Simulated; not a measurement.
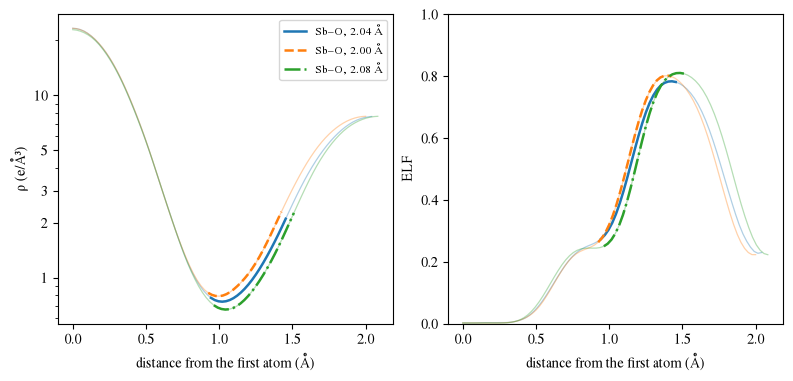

The picture shows: SbO$_{2}$. Valence electron density and electron localisation function along straight lines between neighbouring atoms. Thin, pale parts lie inside the atomic spheres.

Space group C2/c; changed on purpose from its base cell (engineering shear strain xz +0.0000, normal strain along z +0.1100); not relaxed (largest force 1.1 eV/Å); computed pressure about −15 GPa in this cell.

Level of theory: DFT LDA, scalar-relativistic, plane waves, PAW.

The density is the valence pseudo-density of a PAW calculation; it isn't the true density close to the nuclei.

Compare the contacts.

Sb–O (2.04 Å): the density is about 0.74 e/Å³ at the midpoint; the ELF peaks at about 0.80 in the valence shell of O, 0.6 Å from its nucleus, and is about 0.35 at the midpoint.
Sb–O (2.00 Å): the density is about 0.79 e/Å³ at the midpoint; the ELF peaks at about 0.80 in the valence shell of O, 0.6 Å from its nucleus, and is about 0.30 at the midpoint.
Sb–O (2.08 Å): the density is about 0.67 e/Å³ at the midpoint; the ELF peaks at about 0.80 in the valence shell of O, 0.6 Å from its nucleus, and is about 0.30 at the midpoint: no localised pair shows between them.

The LDA single point behind this (12 atoms in its input) took 17 s of wall time on 4 threads of Intel Xeon Platinum 8259CL (Skylake/Cascade Lake), with a peak memory of 1.1 GiB. The command was `dft run input.yaml --threads 4 --pin off --max-ram 8192MiB --backend cpu --events-out ev --progress --plain --runs-dir out`. The host was shared, so the time is rough. The program was a development build.
